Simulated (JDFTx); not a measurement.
Geometry relaxation of Mg₃Sb₂ (part 1 of 3)

The run: geometry relaxation of Mg₃Sb₂ (5 atoms in the cell). Method and program: Kohn-Sham DFT of a periodic cell, LDA, PseudoDojo-SR-LDA-0.4.1-standard, no spin polarisation (JDFTx 1.7.0 (patched build)).

The structure derives from an entry of the Crystallography Open Database.

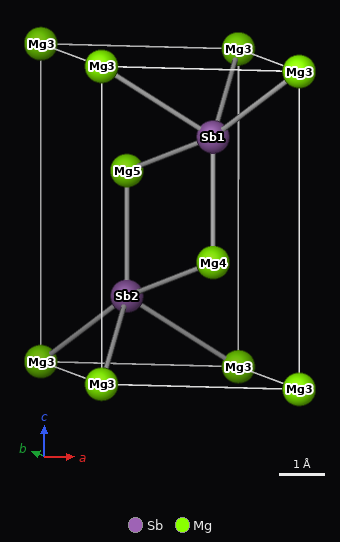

Fig. 1: The starting structure (ball-and-stick view of the cell of the calculation, seen slightly off an axis; atoms are numbered from 1 in the order of the input). An atom can appear more than once, as a periodic image. Near neighbours in the periodic cell (some may lie outside the picture): Sb has 7 Mg at 2.82 to 3.15 Å; Mg has 6 Sb at 3.15 Å; Mg has 4 Sb at 2.82 to 2.86 Å.

Input file
```
lattice \
    8.6587251030    -4.3293625515     0.0000000000 \
    0.0000000000     7.4986759035     0.0000000000 \
    0.0000000000     0.0000000000    13.6891760468
coords-type Lattice
ion Sb     0.6666666667     0.3333333333     0.7650000000 1
ion Sb     0.3333333333     0.6666666667     0.2350000000 1
ion Mg     0.0000000000     0.0000000000     0.0000000000 1
ion Mg     0.6666666667     0.3333333333     0.3700000000 1
ion Mg     0.3333333333     0.6666666667     0.6300000000 1

ion-species pseudo/Sb.upf
ion-species pseudo/Mg.upf
elec-cutoff 42 336
elec-ex-corr lda-PW
kpoint-folding 3 3 2
elec-smearing Fermi 0.0018374661
elec-n-bands 39
electronic-SCF nIterations 100 energyDiffThreshold 1e-09
electronic-minimize nIterations 30 energyDiffThreshold 1e-7
forces-output-coords Cartesian
lattice-minimize nIterations 40 energyDiffThreshold 1e-6

dump-name run.$VAR
dump End Ecomponents EigStats BandEigs Kpoints Forces Stress ElecDensity Dtot KEdensity
```

Hardware: 2 threads of Arm Neoverse V2, 24 GiB of memory available, shared host.

Command:
```bash
jdftx -c 2 -i Mg3Sb2.in -o Mg3Sb2.out
```

Output
```
*************** JDFTx 1.7.0 (patched build) ***************

Input parsed successfully to the following command list (including defaults):
[... the input with its defaults ...]

---------- Setting up symmetries ----------

Found 24 point-group symmetries of the bravais lattice
Found 12 space-group symmetries with basis
Applied RMS atom displacement 4.47135e-10 bohrs to make symmetries exact.

---------- Initializing the Grid ----------
R =
[      8.65873     -4.32936            0  ]
[            0      7.49868            0  ]
[            0            0      13.6892  ]
unit cell volume = 888.824
G =
[   0.725648   0.418953         -0  ]
[          0   0.837906          0  ]
[          0         -0   0.458989  ]
Minimum fftbox size, Smin = [  72  72  116  ]
Chosen fftbox size, S = [  72  72  120  ]

---------- Initializing tighter grid for wavefunction operations ----------
R =
[      8.65873     -4.32936            0  ]
[            0      7.49868            0  ]
[            0            0      13.6892  ]
unit cell volume = 888.824
G =
[   0.725648   0.418953         -0  ]
[          0   0.837906          0  ]
[          0         -0   0.458989  ]
Minimum fftbox size, Smin = [  52  52  80  ]
Chosen fftbox size, S = [  54  54  80  ]

---------- Exchange Correlation functional ----------
Initalized Slater LDA exchange.
Initalized Perdew-Wang LDA correlation.

---------- Setting up pseudopotentials ----------
Width of ionic core gaussian charges (only for fluid interactions / plotting) set to 0

Reading pseudopotential file 'pseudo/Sb.upf':
  'Sb' pseudopotential, 'SLA  PW   NOGX NOGC' functional
  Generated using ONCVPSP code by D. R. Hamann
  15 valence electrons, 3 orbitals, 6 projectors, 1001 radial grid points, with lMax = 2
    4D    l: 2   occupation: 10.0   eigenvalue: -1.233245
    5S    l: 0   occupation:  2.0   eigenvalue: -0.480876
    5P    l: 1   occupation:  3.0   eigenvalue: -0.183477
  Core radius for overlap checks: 2.05 bohrs.

Reading pseudopotential file 'pseudo/Mg.upf':
  'Mg' pseudopotential, 'SLA  PW   NOGX NOGC' functional
  Generated using ONCVPSP code by D. R. Hamann
  10 valence electrons, 3 orbitals, 4 projectors, 1001 radial grid points, with lMax = 1
    2S    l: 0   occupation:  2.0   eigenvalue: -2.914109
    2P    l: 1   occupation:  6.0   eigenvalue: -1.717148
    3S    l: 0   occupation:  2.0   eigenvalue: -0.175731
  Core radius for overlap checks: 1.50 bohrs.

Initialized 2 species with 5 total atoms.

Folded 1 k-points by 3x3x2 to 18 k-points.

---------- Setting up k-points, bands, fillings ----------
Reduced to 6 k-points under symmetry.
Computing the number of bands and number of electrons
Calculating initial fillings.
nElectrons:  60.000000   nBands: 39   nStates: 6

----- Setting up reduced wavefunction bases (one per k-point) -----
average nbasis = 11552.389 , ideal nbasis = 11555.368

---------- Setting up ewald sum ----------
Optimum gaussian width for ewald sums = 2.933281 bohr.
Real space sum over 1089 unit cells with max indices [  5  5  4  ]
Reciprocal space sum over 3211 terms with max indices [  6  6  9  ]

---------- Allocating electronic variables ----------
Initializing wave functions:  linear combination of atomic orbitals
Note: number of bands (39) exceeds available atomic orbitals (33)
Sb pseudo-atom occupations:   s ( 2 )  p ( 3 )  d ( 10 )
Mg pseudo-atom occupations:   s ( 2 2 )  p ( 6 )
	FillingsUpdate:  mu: +0.328306931  nElectrons: 60.000000
LCAOMinimize: Iter:   0  F: -338.4854309537477093  |grad|_K:  4.748e-03  alpha:  1.000e+00
	FillingsUpdate:  mu: +0.314331544  nElectrons: 60.000000
LCAOMinimize: Iter:   1  F: -338.5516131150505430  |grad|_K:  9.379e-04  alpha:  5.537e-01  linmin: -5.212e-02  cgtest:  3.143e-01
LCAOMinimize: Encountered beta<0, resetting CG.
[... 8 lines of inner loops ...]
LCAOMinimize: Iter:   5  F: -338.5539873103311379  |grad|_K:  2.300e-06  alpha:  5.678e-01  linmin: -4.233e-04  cgtest: -2.478e-02
	FillingsUpdate:  mu: +0.312721976  nElectrons: 60.000000
LCAOMinimize: Iter:   6  F: -338.5539873288976196  |grad|_K:  2.739e-07  alpha:  7.689e-01  linmin:  1.193e-04  cgtest: -5.709e-03
LCAOMinimize: Converged (|Delta F|<1.000000e-06 for 2 iters).

--------- Lattice Minimization ---------

-------- Electronic minimization -----------
Will mix electronic density at each iteration.
	FillingsUpdate:  mu: +0.312721976  nElectrons: 60.000000
	FillingsUpdate:  mu: +0.277582562  nElectrons: 60.000000
SCF: Cycle:  0   F: -338.668930456448834   dF: -1.149e-01   |Residual|: 1.708e-01   |deigs|: 8.315e-02
	FillingsUpdate:  mu: +0.267424100  nElectrons: 60.000000
SCF: Cycle:  1   F: -338.770866869252245   dF: -1.019e-01   |Residual|: 6.478e-02   |deigs|: 3.567e-02
	FillingsUpdate:  mu: +0.265860430  nElectrons: 60.000000
SCF: Cycle:  2   F: -338.787635793924778   dF: -1.677e-02   |Residual|: 1.447e-02   |deigs|: 2.090e-02
	FillingsUpdate:  mu: +0.266194209  nElectrons: 60.000000
SCF: Cycle:  3   F: -338.787701411477997   dF: -6.562e-05   |Residual|: 5.241e-03   |deigs|: 1.549e-03
	FillingsUpdate:  mu: +0.266298054  nElectrons: 60.000000
SCF: Cycle:  4   F: -338.787717669511210   dF: -1.626e-05   |Residual|: 1.056e-03   |deigs|: 4.459e-04
	FillingsUpdate:  mu: +0.266309866  nElectrons: 60.000000
SCF: Cycle:  5   F: -338.787718977011650   dF: -1.308e-06   |Residual|: 5.139e-04   |deigs|: 1.359e-04
	FillingsUpdate:  mu: +0.266336274  nElectrons: 60.000000
SCF: Cycle:  6   F: -338.787719690146048   dF: -7.131e-07   |Residual|: 1.248e-04   |deigs|: 8.946e-05
	FillingsUpdate:  mu: +0.266334676  nElectrons: 60.000000
SCF: Cycle:  7   F: -338.787720021540110   dF: -3.314e-07   |Residual|: 6.969e-05   |deigs|: 2.183e-05
	FillingsUpdate:  mu: +0.266333477  nElectrons: 60.000000
SCF: Cycle:  8   F: -338.787720265447433   dF: -2.439e-07   |Residual|: 2.519e-05   |deigs|: 2.081e-05
	FillingsUpdate:  mu: +0.266333754  nElectrons: 60.000000
SCF: Cycle:  9   F: -338.787720344270667   dF: -7.882e-08   |Residual|: 1.742e-05   |deigs|: 1.321e-05
	FillingsUpdate:  mu: +0.266334103  nElectrons: 60.000000
SCF: Cycle: 10   F: -338.787720403144533   dF: -5.887e-08   |Residual|: 8.363e-06   |deigs|: 1.255e-05
	FillingsUpdate:  mu: +0.266334314  nElectrons: 60.000000
SCF: Cycle: 11   F: -338.787720424095141   dF: -2.095e-08   |Residual|: 4.380e-06   |deigs|: 1.429e-05
	FillingsUpdate:  mu: +0.266334250  nElectrons: 60.000000
SCF: Cycle: 12   F: -338.787720440340308   dF: -1.625e-08   |Residual|: 3.122e-06   |deigs|: 1.523e-05
	FillingsUpdate:  mu: +0.266334225  nElectrons: 60.000000
SCF: Cycle: 13   F: -338.787720446115259   dF: -5.775e-09   |Residual|: 1.736e-06   |deigs|: 1.477e-05
	FillingsUpdate:  mu: +0.266334249  nElectrons: 60.000000
SCF: Cycle: 14   F: -338.787720451212579   dF: -5.097e-09   |Residual|: 1.717e-06   |deigs|: 1.048e-04
	FillingsUpdate:  mu: +0.266334249  nElectrons: 60.000000
SCF: Cycle: 15   F: -338.787720452708470   dF: -1.496e-09   |Residual|: 2.449e-06   |deigs|: 8.103e-05
	FillingsUpdate:  mu: +0.266334246  nElectrons: 60.000000
SCF: Cycle: 16   F: -338.787720454076805   dF: -1.368e-09   |Residual|: 3.671e-06   |deigs|: 6.837e-05
	FillingsUpdate:  mu: +0.266334247  nElectrons: 60.000000
SCF: Cycle: 17   F: -338.787720454713337   dF: -6.365e-10   |Residual|: 3.840e-06   |deigs|: 2.873e-05
	FillingsUpdate:  mu: +0.266334244  nElectrons: 60.000000
SCF: Cycle: 18   F: -338.787720455096576   dF: -3.832e-10   |Residual|: 3.570e-06   |deigs|: 1.092e-05
SCF: Converged (|Delta E|<1.000000e-09 for 2 iters).

Setting wave functions to eigenvectors of Hamiltonian
# Lattice vectors:
R =
[      8.65873     -4.32936            0  ]
[            0      7.49868            0  ]
[            0            0      13.6892  ]
unit cell volume = 888.824

# Strain tensor in Cartesian coordinates:
[            0            0            0  ]
[            0            0            0  ]
[            0            0            0  ]

# Stress tensor in Cartesian coordinates [Eh/a0^3]:
[   4.8303e-05            0            0  ]
[            0   4.8303e-05            0  ]
[            0            0  7.90185e-05  ]

# Ionic positions in lattice coordinates:
ion Sb   0.666666666666667   0.333333333333333   0.765000000000000 1
ion Sb   0.333333333333333   0.666666666666667   0.235000000000000 1
ion Mg  -0.000000000000000   0.000000000000000   0.000000000000000 1
ion Mg   0.666666666666667   0.333333333333333   0.370000000000000 1
ion Mg   0.333333333333333   0.666666666666667   0.630000000000000 1

# Forces in Cartesian coordinates:
force Sb   0.000000000000000   0.000000000000000   0.005124367714735 1
force Sb   0.000000000000000   0.000000000000000  -0.005124367714735 1
force Mg   0.000000000000000  -0.000000000000000   0.000000000000000 1
force Mg   0.000000000000000   0.000000000000000  -0.003126384965789 1
force Mg  -0.000000000000000  -0.000000000000000   0.003126384965789 1

# Energy components:
   Eewald =     -183.0274349192384591
       EH =      113.9149707725246969
     Eloc =     -336.6467774831095312
      Enl =      -92.9904906469840995
      Exc =      -67.8871115970777339
 Exc_core =       20.5860042391902418
       KE =      207.2633028749670814
-------------------------------------
     Etot =     -338.7875367597278000
       TS =        0.0001836953687568
-------------------------------------
        F =     -338.7877204550965757

LatticeMinimize: Iter:   0  F: -338.787720455096576  |grad|_K:  1.286e-02

#--- Lowdin population analysis ---
# oxidation-state Sb -1.690 -1.690
# oxidation-state Mg +1.330 +1.295 +1.295

-------- Electronic minimization -----------
Will mix electronic density at each iteration.
	FillingsUpdate:  mu: +0.266334244  nElectrons: 60.000000
	FillingsUpdate:  mu: +0.267226080  nElectrons: 60.000000
SCF: Cycle:  0   F: -338.787881890586789   dF: -1.952e-05   |Residual|: 6.339e-04   |deigs|: 2.132e-05
	FillingsUpdate:  mu: +0.267228482  nElectrons: 60.000000
SCF: Cycle:  1   F: -338.787882722666552   dF: -8.321e-07   |Residual|: 2.881e-04   |deigs|: 1.070e-04
	FillingsUpdate:  mu: +0.267226561  nElectrons: 60.000000
SCF: Cycle:  2   F: -338.787882912304781   dF: -1.896e-07   |Residual|: 7.372e-05   |deigs|: 7.898e-05
	FillingsUpdate:  mu: +0.267223577  nElectrons: 60.000000
SCF: Cycle:  3   F: -338.787882927710882   dF: -1.541e-08   |Residual|: 3.026e-05   |deigs|: 8.070e-06
	FillingsUpdate:  mu: +0.267221641  nElectrons: 60.000000
SCF: Cycle:  4   F: -338.787882932613115   dF: -4.902e-09   |Residual|: 9.145e-06   |deigs|: 7.569e-06
	FillingsUpdate:  mu: +0.267221603  nElectrons: 60.000000
SCF: Cycle:  5   F: -338.787882934247875   dF: -1.635e-09   |Residual|: 4.966e-06   |deigs|: 4.310e-06
	FillingsUpdate:  mu: +0.267221296  nElectrons: 60.000000
SCF: Cycle:  6   F: -338.787882934753156   dF: -5.053e-10   |Residual|: 1.675e-06   |deigs|: 9.198e-06
	FillingsUpdate:  mu: +0.267221350  nElectrons: 60.000000
SCF: Cycle:  7   F: -338.787882935018331   dF: -2.652e-10   |Residual|: 9.401e-07   |deigs|: 8.063e-06
SCF: Converged (|Delta E|<1.000000e-09 for 2 iters).

Setting wave functions to eigenvectors of Hamiltonian
LatticeMinimize: 	Wolfe criterion not satisfied: alpha: 1  (E-E0)/|gdotd0|: -0.982914  gdotd/gdotd0: 0.964897 (taking cubic step)

-------- Electronic minimization -----------
Will mix electronic density at each iteration.
	FillingsUpdate:  mu: +0.267221350  nElectrons: 60.000000
	FillingsUpdate:  mu: +0.269007733  nElectrons: 60.000000
SCF: Cycle:  0   F: -338.788186323425805   dF: -7.874e-05   |Residual|: 1.260e-03   |deigs|: 2.697e-05
	FillingsUpdate:  mu: +0.269012621  nElectrons: 60.000000
SCF: Cycle:  1   F: -338.788189341758994   dF: -3.018e-06   |Residual|: 5.825e-04   |deigs|: 2.121e-04
	FillingsUpdate:  mu: +0.269007449  nElectrons: 60.000000
SCF: Cycle:  2   F: -338.788190093896674   dF: -7.521e-07   |Residual|: 1.498e-04   |deigs|: 1.583e-04
	FillingsUpdate:  mu: +0.269001675  nElectrons: 60.000000
SCF: Cycle:  3   F: -338.788190154306847   dF: -6.041e-08   |Residual|: 6.081e-05   |deigs|: 1.704e-05
	FillingsUpdate:  mu: +0.268997864  nElectrons: 60.000000
SCF: Cycle:  4   F: -338.788190172806594   dF: -1.850e-08   |Residual|: 1.893e-05   |deigs|: 5.760e-06
	FillingsUpdate:  mu: +0.268997791  nElectrons: 60.000000
SCF: Cycle:  5   F: -338.788190179450680   dF: -6.644e-09   |Residual|: 1.086e-05   |deigs|: 1.993e-06
	FillingsUpdate:  mu: +0.268997113  nElectrons: 60.000000
SCF: Cycle:  6   F: -338.788190181887558   dF: -2.437e-09   |Residual|: 3.926e-06   |deigs|: 9.586e-06
	FillingsUpdate:  mu: +0.268997255  nElectrons: 60.000000
SCF: Cycle:  7   F: -338.788190183194729   dF: -1.307e-09   |Residual|: 2.474e-06   |deigs|: 6.482e-06
	FillingsUpdate:  mu: +0.268997274  nElectrons: 60.000000
SCF: Cycle:  8   F: -338.788190183841323   dF: -6.466e-10   |Residual|: 1.248e-06   |deigs|: 1.682e-06
	FillingsUpdate:  mu: +0.268997255  nElectrons: 60.000000
SCF: Cycle:  9   F: -338.788190184065456   dF: -2.241e-10   |Residual|: 8.938e-07   |deigs|: 1.142e-06
SCF: Converged (|Delta E|<1.000000e-09 for 2 iters).

Setting wave functions to eigenvectors of Hamiltonian
# Lattice vectors:
R =
[      8.64666     -4.32333            0  ]
[            0      7.48823            0  ]
[            0            0       13.658  ]
unit cell volume = 884.331

# Strain tensor in Cartesian coordinates:
[  -0.00139284            0            0  ]
[            0  -0.00139284            0  ]
[            0            0  -0.00227808  ]

# Stress tensor in Cartesian coordinates [Eh/a0^3]:
[  4.23238e-05            0            0  ]
[            0  4.23238e-05            0  ]
[            0            0  7.57075e-05  ]

# Ionic positions in lattice coordinates:
ion Sb   0.666666666666667   0.333333333333333   0.766123580807574 1
ion Sb   0.333333333333333   0.666666666666667   0.233876419192426 1
ion Mg  -0.000000000000000   0.000000000000000   0.000000000000000 1
ion Mg   0.666666666666667   0.333333333333333   0.369314501546299 1
ion Mg   0.333333333333333   0.666666666666667   0.630685498453701 1

# Forces in Cartesian coordinates:
force Sb   0.000000000000000   0.000000000000000   0.004457473384859 1
force Sb  -0.000000000000000   0.000000000000000  -0.004457473384859 1
force Mg  -0.000000000000000   0.000000000000000   0.000000000000000 1
force Mg   0.000000000000000   0.000000000000000  -0.002617092208201 1
force Mg   0.000000000000000   0.000000000000000   0.002617092208201 1

# Energy components:
   Eewald =     -183.4086356691511526
       EH =      113.6562308913197228
     Eloc =     -336.0119495762986617
      Enl =      -92.9893232536759058
      Exc =      -67.8915003229514298
 Exc_core =       20.5860042528942664
       KE =      207.2711780685608005
-------------------------------------
     Etot =     -338.7879956093024134
       TS =        0.0001945747630373
-------------------------------------
        F =     -338.7881901840654564
```
